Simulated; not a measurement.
## Geometry relaxation, with input and output: Zr7NbO16 (charge +1) (part 1 of 3)

- system: Zr7NbO16 (defect cell, 24 atoms in the cell, total charge +1)
- method: DFT, PBE, plane-wave PAW, default files, scalar-relativistic, no spin polarisation

The structure derives from an entry of the Crystallography Open Database. It belongs to a series of runs on one base structure; here: Nb on a Zr site, charge +1, ions relaxed.

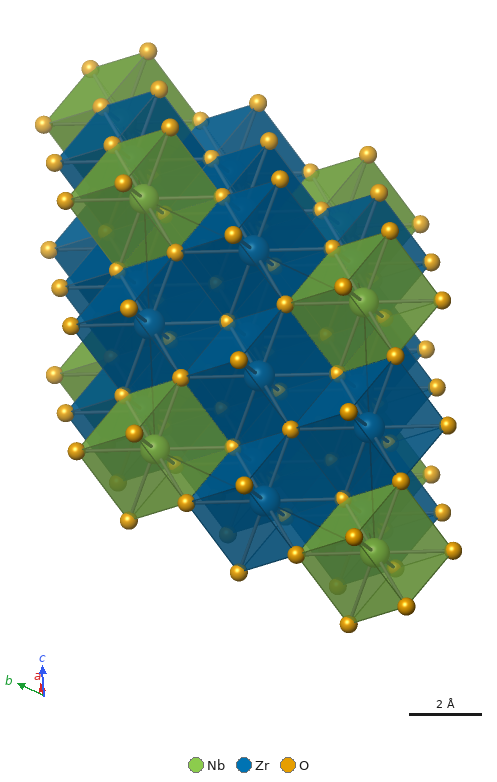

*The starting structure (polyhedral view of the cell of the calculation, seen at an oblique angle; polyhedra are completed across the faces of the cell).*

**The input**
```yaml
crystal:
  lattice:
    - [0.0, 5.07, 5.07]
    - [5.07, 0.0, 5.07]
    - [5.07, 5.07, 0.0]
  atoms:
    - { symbol: Nb, position: [0.0, 0.0, 0.0] }
    - { symbol: Zr, position: [0.0, 0.0, 0.5] }
    - { symbol: Zr, position: [0.0, 0.5, 0.0] }
    - { symbol: Zr, position: [0.0, 0.5, 0.5] }
    - { symbol: Zr, position: [0.5, 0.0, 0.0] }
    - { symbol: Zr, position: [0.5, 0.0, 0.5] }
    - { symbol: Zr, position: [0.5, 0.5, 0.0] }
    - { symbol: Zr, position: [0.5, 0.5, 0.5] }
    - { symbol: O, position: [0.125, 0.125, 0.125] }
    - { symbol: O, position: [0.125, 0.125, 0.625] }
    - { symbol: O, position: [0.125, 0.625, 0.125] }
    - { symbol: O, position: [0.125, 0.625, 0.625] }
    - { symbol: O, position: [0.625, 0.125, 0.125] }
    - { symbol: O, position: [0.625, 0.125, 0.625] }
    - { symbol: O, position: [0.625, 0.625, 0.125] }
    - { symbol: O, position: [0.625, 0.625, 0.625] }
    - { symbol: O, position: [0.375, 0.375, 0.375] }
    - { symbol: O, position: [0.375, 0.375, 0.875] }
    - { symbol: O, position: [0.375, 0.875, 0.375] }
    - { symbol: O, position: [0.375, 0.875, 0.875] }
    - { symbol: O, position: [0.875, 0.375, 0.375] }
    - { symbol: O, position: [0.875, 0.375, 0.875] }
    - { symbol: O, position: [0.875, 0.875, 0.375] }
    - { symbol: O, position: [0.875, 0.875, 0.875] }
total_charge: 1
kpoints:
  mp_grid: { grid: [3, 3, 3] }
scf:
  occupations: { method: fermi_dirac, width: 0.01 }
hamiltonian:
  xc: pbe
  pseudopotentials: { kind: paw }
output:
  forces: true
  stress: true
  populations: true
  efg:
    quadrupole_moments_barn: { Nb: -0.32, Zr: -0.176, O: -0.02558 }
    contact_densities: true
  write_density: true
  write_potential: true
  elf: true
  volumetric_format: npy
relax:
  f_tol: 0.03
  max_steps: 40
```

Run as:
```bash
dft run input.yaml --threads 1 --pin off --max-ram 2560MiB --backend cpu --events-out ev --progress --plain --runs-dir out
```

**Output**
```
Warning: output.stress: scf.convergence.dr2_threshold = 1e-7 eV (the SCF's general default) is looser than the 2.4e-9 eV advised for a printed stress (1e-10 eV for each atom of the cell: 24). What an SCF threshold leaves in a stress goes as its square root, and in the free energy as the threshold itself, and one threshold admits the most on a small cell: of the crystals measured, under no hybrid functional and no lock of the moments, on runs that ended without the residual-converged pass, on stresses that held no estimate of that error, the worst erred by over 100 MPa in a component at 1e-7 eV an atom and by under 5 at 1e-10. Every solve of this run answers to scf.convergence.dr2_threshold, and the tensor of one is reported: a single SCF on the reported geometry and on this run's grids (its basis.xc_grid and basis.ecutrho_ratio typed), with scf.convergence.dr2_threshold at 2.4e-9 eV or tighter, prints it and tightens no other solve. Else set scf.convergence.dr2_threshold to 2.4e-9 eV or tighter. The threshold is an SCF's pass mark: one that does not reach it within its budget of iterations ends unconverged, or closes short of it on a stop that the run arms, and scf.convergence.dr2_threshold's page says what that costs each kind of run
Zr, Nb: output.efg is read without spin–orbit coupling, which moves field gradients at and beside such atoms by some per cent and up to a factor of two; PAW files take it under magnetization.noncollinear and magnetization.spin_orbit
Engine: dft, aarch64-unknown-linux-gnu
Pseudopotentials: kind: paw
Pseudopotential: Nb, paw, valence charge 13, recommended cutoff 420 eV (normal), Nb.paw
Pseudopotential: Zr, paw, valence charge 12, recommended cutoff 420 eV (normal), Zr.paw
Pseudopotential: O, paw, valence charge 6, recommended cutoff 420 eV (normal), O.paw
Functional definition: PBE
  parameter kappa = 0.804
  parameter beta = 0.06672455060314922
  exchange = pbe_x(kappa = kappa, mu = beta*pi^2/3)
  correlation = pbe_c(beta = beta)
Crystal: 24 atoms, lattice volume = 260.648 Å³
Basis set: ecut = 420 eV, 5029 PW (Γ), exchange–correlation on 96×96×96 points (8 copies of the dense FFT grid, shifted against one another)
Bands: 120, of which v1, the nominal top of the filled ones, is band 96 counted from 1 (95 counted from 0)
Symmetry: 48 space group operations
Space group: Fm-3m (ITA 225), of the structure as read, at distance tolerance 6.4e-5 Å
k-points: 4 of 27
Non-local potential: Nb, projectors of the file, l = 0: 3, l = 1: 2, l = 2: 2, l = 3: 1
Non-local potential: Zr, projectors of the file, l = 0: 3, l = 1: 2, l = 2: 2, l = 3: 2
Non-local potential: O, projectors of the file, l = 0: 2, l = 1: 2, l = 2: 1
PAW form: soft (Blöchl's): semilocal exchange-correlation on the pseudo side does not see the compensation charge
PAW one-centre angular grid: Nb, 590 points (default); XC on 64 Gauss nodes
PAW one-centre angular grid: Zr, 590 points (default); XC on 64 Gauss nodes
PAW one-centre angular grid: O, 110 points (default); XC on 64 Gauss nodes
Initial density: superposition of atomic densities (neutral atoms scaled as one to the charged cell's electrons: chi_scale 0, normalization atom), corrected by the library's trained network
Initial wavefunctions: pseudopotential atomic-orbital guess
Functional: x = pbe(κ = 0.804, μ = 0.2195149727645171), c = pbe(β = 0.06672455060314922)
SCF iter   1: F=—  HF=-42970.120457 eV  |F-HF|=—  |Δ(HF+E_count)|=         —  Δρ=1.23e-2  dr2=5.48e-1  ethr=1.77e-3  ⟨swp⟩=5.8  Hψ=1721  notcnv=0  defer=28
preconditioner: auto → Resta (q_TF=auto, 2.593 Å⁻¹)  ε∞=4.6  [insulator: Δε(μ)=2.022 eV  Ē_g=15.889 eV  σ=0.010 eV  W_gap=1.00  n_scr=64 (ndim 8)  ℏωp=30.0 eV  f_vac=0.020  D(μ)=0.00/eV (n_scr^D=0)  ε∞_Penn≈4.6]
SCF iter   2: F=—  HF=-42970.012941 eV  |F-HF|=—  |Δ(HF+E_count)|=   1.08e-1  Δρ=4.10e-3  dr2=4.80e-2  ethr=2.85e-4  ⟨swp⟩=3.0  Hψ=770  notcnv=0  defer=72
SCF iter   3: F=—  HF=-42970.004683 eV  |F-HF|=—  |Δ(HF+E_count)|=   8.26e-3  Δρ=1.97e-3  dr2=1.12e-2  ethr=2.50e-5  ⟨swp⟩=2.0  Hψ=638  notcnv=0  defer=72
SCF iter   4: F=—  HF=-42970.002447 eV  |F-HF|=—  |Δ(HF+E_count)|=   2.24e-3  Δρ=8.17e-4  dr2=2.68e-3  ethr=5.84e-6  ⟨swp⟩=2.0  Hψ=641  notcnv=0  defer=72
SCF iter   5: F=—  HF=-42970.002290 eV  |F-HF|=—  |Δ(HF+E_count)|=   1.57e-4  Δρ=3.00e-4  dr2=2.62e-4  ethr=1.40e-6  ⟨swp⟩=2.0  Hψ=660  notcnv=0  defer=72
SCF iter   6: F=—  HF=-42970.002360 eV  |F-HF|=—  |Δ(HF+E_count)|=   6.97e-5  Δρ=1.15e-4  dr2=4.60e-5  ethr=1.36e-7  ⟨swp⟩=2.0  Hψ=660  notcnv=0  defer=72
SCF iter   7: F=-42970.002392 eV  HF=-42970.002385 eV  |F-HF|=6.42e-6  |Δ(HF+E_count)|=   2.57e-5  Δρ=3.83e-5  dr2=3.95e-6  ethr=1.17e-8  ⟨swp⟩=9.8  Hψ=3884  notcnv=0
SCF 1 converged in 7 iterations: F = -42970.002392 eV  dr2 = 3.95e-6
  greatest PAW one-centre occupation: 0.999 electrons in one spin orbital (limit 2), on the Nb atom at site 0 (counted from 0), in its partial waves of l = 0
relax step   1: F+E_penalty+E_count = -42970.00239179 eV  Δ(F+E_penalty+E_count) = +0.000e0 eV  max|allowed force component| = 8.294e-1 eV/Å  Δτ_max = 0.0000 Å  (7 SCF iters, dr2 threshold 2.25e-5 eV, accepted)
Initial density: handed on by an earlier stage of this run
Initial wavefunctions: those handed on with the density
iter 1 solved again at ethr=1.21e-4 eV; its pass at ethr=3.10e-3 eV (dr2=2.32e-1 eV) is discarded
SCF iter   1: F=—  HF=-42970.453485 eV  |F-HF|=—  |Δ(HF+E_count)|=         —  Δρ=7.38e-3  dr2=2.36e-1  ethr=1.21e-4  ⟨swp⟩=1.8  Hψ=1451  notcnv=0  defer=66
preconditioner: auto → Resta (q_TF=auto, 2.593 Å⁻¹)  ε∞=4.5  [insulator: Δε(μ)=1.992 eV  Ē_g=15.923 eV  σ=0.010 eV  W_gap=1.00  n_scr=64 (ndim 8)  ℏωp=30.0 eV  f_vac=0.026  D(μ)=0.00/eV (n_scr^D=0)  ε∞_Penn≈4.5]
SCF iter   2: F=—  HF=-42970.410426 eV  |F-HF|=—  |Δ(HF+E_count)|=   4.31e-2  Δρ=3.05e-3  dr2=2.71e-2  ethr=1.21e-4  ⟨swp⟩=3.5  Hψ=649  notcnv=0  defer=66
SCF iter   3: F=—  HF=-42970.405788 eV  |F-HF|=—  |Δ(HF+E_count)|=   4.64e-3  Δρ=1.28e-3  dr2=4.07e-3  ethr=1.41e-5  ⟨swp⟩=2.2  Hψ=712  notcnv=0  defer=67
SCF iter   4: F=—  HF=-42970.405318 eV  |F-HF|=—  |Δ(HF+E_count)|=   4.70e-4  Δρ=5.13e-4  dr2=4.73e-4  ethr=2.12e-6  ⟨swp⟩=2.8  Hψ=795  notcnv=0  defer=67
SCF iter   5: F=—  HF=-42970.405297 eV  |F-HF|=—  |Δ(HF+E_count)|=   2.10e-5  Δρ=1.26e-4  dr2=3.54e-5  ethr=2.24e-8  ⟨swp⟩=8.0  Hψ=3596  notcnv=0
SCF iter   6: F=-42970.405304 eV  HF=-42970.405306 eV  |F-HF|=1.87e-6  |Δ(HF+E_count)|=   8.77e-6  Δρ=4.70e-5  dr2=4.92e-6  ethr=1.84e-8  ⟨swp⟩=9.5  Hψ=3858  notcnv=0
SCF 2 converged in 6 iterations: F = -42970.405304 eV  dr2 = 4.92e-6
relax step   2: F+E_penalty+E_count = -42970.40530397 eV  Δ(F+E_penalty+E_count) = -4.029e-1 eV  max|allowed force component| = 2.725e-1 eV/Å  Δτ_max = 0.0857 Å  (6 SCF iters, dr2 threshold 4.30e-5 eV, accepted)
SCF iter   1: F=—  HF=-42970.440979 eV  |F-HF|=—  |Δ(HF+E_count)|=         —  Δρ=1.34e-3  dr2=6.60e-3  ethr=5.69e-5  ⟨swp⟩=3.0  Hψ=859  notcnv=0  defer=71
preconditioner: auto → Resta (q_TF=auto, 2.593 Å⁻¹)  ε∞=4.6  [insulator: Δε(μ)=2.127 eV  Ē_g=15.908 eV  σ=0.010 eV  W_gap=1.00  n_scr=64 (ndim 8)  ℏωp=30.0 eV  f_vac=0.027  D(μ)=0.00/eV (n_scr^D=0)  ε∞_Penn≈4.6]
SCF iter   2: F=—  HF=-42970.439864 eV  |F-HF|=—  |Δ(HF+E_count)|=   1.12e-3  Δρ=6.01e-4  dr2=6.14e-4  ethr=3.44e-6  ⟨swp⟩=2.0  Hψ=709  notcnv=0  defer=71
SCF iter   3: F=—  HF=-42970.438835 eV  |F-HF|=—  |Δ(HF+E_count)|=   1.03e-3  Δρ=2.07e-4  dr2=6.15e-5  ethr=3.20e-7  ⟨swp⟩=2.0  Hψ=598  notcnv=0  defer=71
SCF iter   4: F=—  HF=-42970.438841 eV  |F-HF|=—  |Δ(HF+E_count)|=   5.84e-6  Δρ=9.03e-5  dr2=1.52e-5  ethr=3.20e-8  ⟨swp⟩=2.0  Hψ=793  notcnv=0  defer=71
SCF iter   5: F=-42970.438840 eV  HF=-42970.438840 eV  |F-HF|=2.29e-7  |Δ(HF+E_count)|=   1.20e-6  Δρ=2.34e-5  dr2=8.23e-7  ethr=2.42e-9  ⟨swp⟩=9.0  Hψ=3243  notcnv=0
SCF 3 converged in 5 iterations: F = -42970.438840 eV  dr2 = 8.23e-7
relax step   3: F+E_penalty+E_count = -42970.43883985 eV  Δ(F+E_penalty+E_count) = -3.354e-2 eV  max|allowed force component| = 4.366e-2 eV/Å  Δτ_max = 0.0182 Å  (5 SCF iters, dr2 threshold 4.64e-6 eV, accepted)
SCF iter   1: F=—  HF=-42970.440751 eV  |F-HF|=—  |Δ(HF+E_count)|=         —  Δρ=3.78e-4  dr2=1.02e-3  ethr=2.87e-6  ⟨swp⟩=2.8  Hψ=850  notcnv=0  defer=70
preconditioner: auto → Resta (q_TF=auto, 2.593 Å⁻¹)  ε∞=4.6  [insulator: Δε(μ)=2.088 eV  Ē_g=15.906 eV  σ=0.010 eV  W_gap=1.00  n_scr=64 (ndim 8)  ℏωp=30.0 eV  f_vac=0.026  D(μ)=0.00/eV (n_scr^D=0)  ε∞_Penn≈4.6]
SCF iter   2: F=—  HF=-42970.440539 eV  |F-HF|=—  |Δ(HF+E_count)|=   2.12e-4  Δρ=1.74e-4  dr2=1.58e-4  ethr=5.30e-7  ⟨swp⟩=1.8  Hψ=587  notcnv=0  defer=70
SCF iter   3: F=—  HF=-42970.440512 eV  |F-HF|=—  |Δ(HF+E_count)|=   2.71e-5  Δρ=5.92e-5  dr2=1.01e-5  ethr=8.25e-8  ⟨swp⟩=2.0  Hψ=599  notcnv=0  defer=70
SCF iter   4: F=—  HF=-42970.439523 eV  |F-HF|=—  |Δ(HF+E_count)|=   9.89e-4  Δρ=2.78e-5  dr2=1.42e-6  ethr=5.24e-9  ⟨swp⟩=2.0  Hψ=750  notcnv=0  defer=70
SCF iter   5: F=—  HF=-42970.439523 eV  |F-HF|=—  |Δ(HF+E_count)|=   1.61e-7  Δρ=6.27e-6  dr2=1.06e-7  ethr=7.40e-10  ⟨swp⟩=2.0  Hψ=790  notcnv=0  defer=70
SCF iter   6: F=-42970.439523 eV  HF=-42970.439523 eV  |F-HF|=7.42e-10  |Δ(HF+E_count)|=   1.69e-8  Δρ=1.77e-6  dr2=1.01e-8  ethr=5.21e-11  ⟨swp⟩=7.0  Hψ=2625  notcnv=0
SCF 4 converged in 6 iterations: F = -42970.439523 eV  dr2 = 1.01e-8
relax step   4: F+E_penalty+E_count = -42970.43952278 eV  Δ(F+E_penalty+E_count) = -6.829e-4 eV  max|allowed force component| = 2.590e-2 eV/Å  Δτ_max = 0.0055 Å  (6 SCF iters, accepted)
```

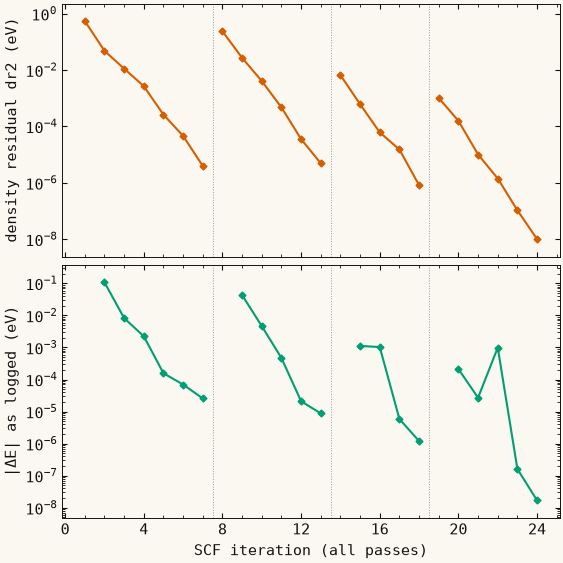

*Convergence of the self-consistent field: density residual dr2 and size of the energy change against the SCF iteration. The dotted lines part the SCF passes of the relaxation: geometry steps, rejected trials and re-solves on a re-selected basis.*

The passes take 7, 6, 5 and 6 iterations.

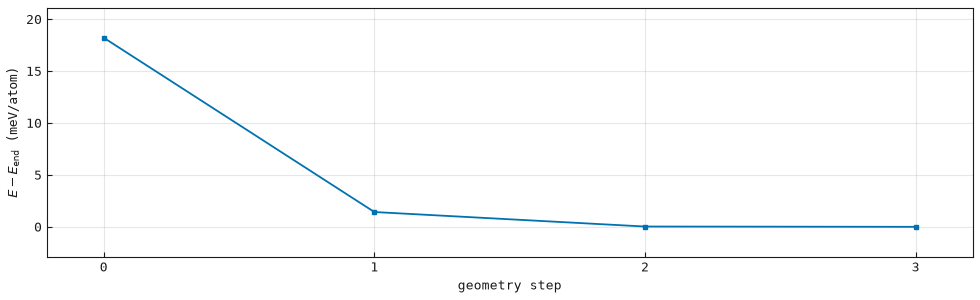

*Progress of the relaxation, step by step (the first geometry is step 0 here and step 1 in the log).*

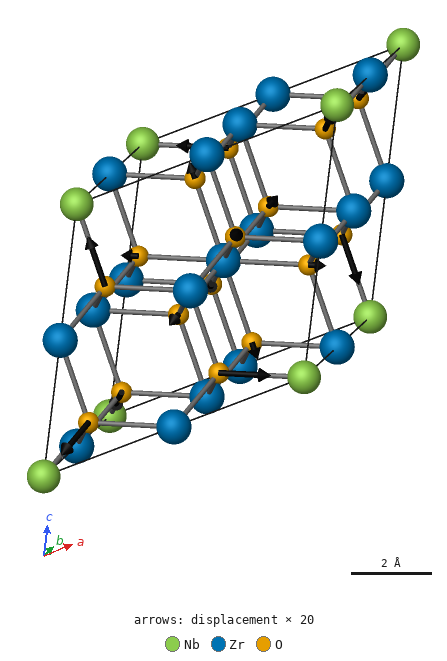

*The starting structure with the displacements as black arrows, magnified 20 times (ball-and-stick view of the cell of the calculation, seen slightly off an axis).*

The largest moves, 0.068 Å, are those of 8 atoms (O9, O10, O11, O13 and others). Zr and Nb stay in place. The cell doesn't change. Among the contacts that change: Nb1–O10 2.195 → 2.128 Å, Zr2–O10 2.195 → 2.219 Å, Zr2–O12 2.195 → 2.188 Å. The energy falls by 18.2 meV per atom in 3 geometry steps. Largest force component: 0.83 eV/Å at the start, 0.026 eV/Å at the end. (Atoms are counted from 1 in the order of the input.)

```
NSCF: frozen V_eff on 4 k-points
the band table was solved once a step of the walk had ended and its energy, with any forces and stress, was formed, with the checks that follow a solve (2219 applications of the Hamiltonian). They found nothing against the state; the energy, forces and stress were not computed again (output.eigenvalues in the input reference)
SCF converged after 6 iterations
Free energy (F): -42970.439523 eV
Harris-Foulkes:  -42970.439523 eV  (|F-HF|=7.42e-10)
Internal energy: -42970.439523 eV  (E = F + TS)
E sigma→0 (E₀):  -42970.439523 eV
Fermi energy:    13.415574 eV
--- Per-component energies (eV) ---
  E_band       = -506.486268
  E_kinetic    = 5538.558002
  E_local      = -9268.709441  (includes V_loc(G=0)·N_el)
  E_nonlocal   = 1403.777385
  E_hartree    = 3056.255324
  E_xc         = -2498.205519
  E_vxc        = -3069.906964  (∫ρ·V_xc dr)
  E_paw        = -26266.743444  (= ΣΔE_a)
  E_vpaw       = -1222.757892  (= ΣTr[D̂ρ^β])
  E_aug_tail   = 0.040133  (compensation charges beyond the density's cutoff)
  E_ewald      = -14935.411964
  E_smearing   = -0.000000  (= −TS)
  E_closure    = 0.000000  (closes the sum)
  E_deformation_potential = 21.734227  (in the stress; not in F)
  Σ components = -42970.439523   (vs F -42970.439523, Δ=0.00e0)
--- Forces (eV/Å), atoms counted from 1 ---
  atom   1  Nb     0.00000000     0.00000000     0.00000000
  atom   2  Zr     0.00000000    -0.00000000     0.00000000
  atom   3  Zr     0.00000000    -0.00000000     0.00000000
  atom   4  Zr     0.00000000     0.00000000    -0.00000000
  atom   5  Zr     0.00000000    -0.00000000     0.00000000
  atom   6  Zr     0.00000000    -0.00000000    -0.00000000
  atom   7  Zr     0.00000000    -0.00000000    -0.00000000
  atom   8  Zr     0.00000000    -0.00000000     0.00000000
  atom   9  O      0.00063240     0.00063240     0.00063240
  atom  10  O     -0.00063240    -0.00063240     0.00063240
  atom  11  O     -0.00063240     0.00063240    -0.00063240
  atom  12  O      0.02589602    -0.02589602    -0.02589602
  atom  13  O      0.00063240    -0.00063240    -0.00063240
  atom  14  O     -0.02589602     0.02589602    -0.02589602
  atom  15  O     -0.02589602    -0.02589602     0.02589602
  atom  16  O      0.02589602     0.02589602     0.02589602
  atom  17  O     -0.02589602    -0.02589602    -0.02589602
  atom  18  O      0.02589602     0.02589602    -0.02589602
  atom  19  O      0.02589602    -0.02589602     0.02589602
  atom  20  O     -0.00063240     0.00063240     0.00063240
  atom  21  O     -0.02589602     0.02589602     0.02589602
  atom  22  O      0.00063240    -0.00063240     0.00063240
  atom  23  O      0.00063240     0.00063240    -0.00063240
  atom  24  O     -0.00063240    -0.00063240    -0.00063240
  max |Σ_I F_I| component: 3.81e-17 eV/Å
--- Stress (GPa, compression-positive) ---
        5.967723       0.000000       0.000000
        0.000000       5.967723      -0.000000
        0.000000      -0.000000       5.967723
  P = ⅓ Tr σ = 5.9677 GPa (59.677 kbar)
```

A run of the calculation behind this (24 atoms in its input) needed 55 s on one thread of Arm Neoverse V1. The host was shared with other jobs. The program was a development build.
